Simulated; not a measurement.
Here is a crystal structure:

```
CELL_PARAMETERS angstrom
4.76315 -0.08760 -0.05850
-0.08760 4.79558 0.11099
-0.03934 0.07465 3.21149
ATOMIC_POSITIONS crystal
Sn 0.00163 0.00197 0.98974
Sn 0.49803 0.50163 0.48747
O 0.30379 0.31450 0.00116
O 0.20608 0.81199 0.50527
O 0.69885 0.69629 0.02047
O 0.81043 0.19524 0.49588
```

Say what kind of structure these coordinates give.

Answer. The structure is one of SnO₂. The space group is P1: only translations remain. It is a distorted form of a primitive tetragonal structure, space group P4_2/mnm (No. 136) within 0.45 Å: rutile. The cell has 6 atoms, namely 2 Sn, 4 O. The neighbours of Sn are six O in a distorted octahedral arrangement at 1.98 to 2.17 Å. Each O is bonded to three Sn at 1.98 to 2.17 Å. The bonds build a three-dimensional framework.

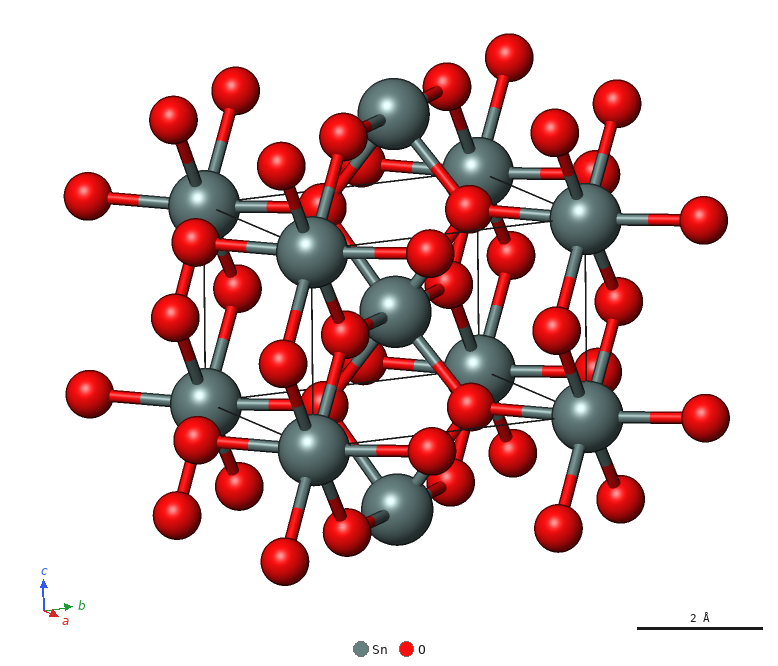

This ball-and-stick model is shown slightly off an axis. The edges of the unit cell are marked. The first bonded neighbours in the surrounding cells are also shown. Colours: tin teal, oxygen red.

Origin of the cell: a measured structure from the Crystallography Open Database. The cell was then strained or its atoms displaced on purpose. It went into a calculation with the program.

At this level of theory the cell isn't at rest (stretched, at -5 GPa and force components up to 1.4 eV/Å), so its distances can differ from those at equilibrium, the more so the softer the solid.

Cost: the LDA single point behind this (6 atoms in its input) took 8.2 s (wall time) on 2 threads of Intel Xeon 6975P-C (Granite Rapids), with a peak memory of 0.51 GiB. Command: `dft run input.yaml --threads 2 --pin off --max-ram 5120MiB --backend cpu --events-out ev --progress --plain --runs-dir out`. The host was shared, and the program was a development build.
